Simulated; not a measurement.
One cell, run at 4 values of the smearing width.
- system: ZrS (Fm-3m, 2 atoms in the cell)
- method: unnamed code, DFT PBEsol, scalar-relativistic, plane waves, PAW; cutoff 420 eV, 14×14×14 k-mesh, Fermi–Dirac smearing
ΔE is the free energy less its value at the smallest setting, 0.01 eV.
Dashed lines or grey bands mark the tolerance: 1 meV/atom.
On logarithmic panels, open markers lie below the reference value and filled ones above.
Values: 0.2 eV, 0.05 eV, 0.02 eV and 0.01 eV.

**How do the results converge (to 1 meV/atom)?**

The free energy is within 1 meV/atom of the smallest setting's value from 0.02 eV down. It is off by 46 meV/atom at 0.2 eV and 3.2 meV/atom at 0.05 eV (always below it). The free energy falls with the width because it holds the −TS term of the fractional occupations.

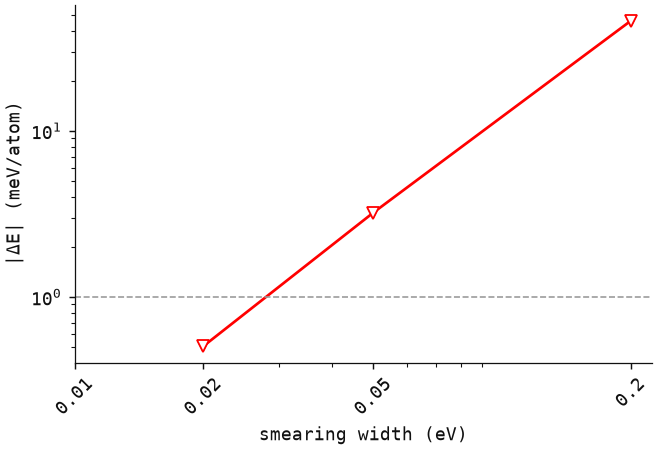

Time and hardware: 4 timed runs behind this (PBEsol single point; inputs of 2 atoms) took 4.7 to 7 s of wall time each, on one thread of Intel Xeon Platinum 8259CL (Skylake/Cascade Lake). The hosts were shared with other jobs. The program was a development build.
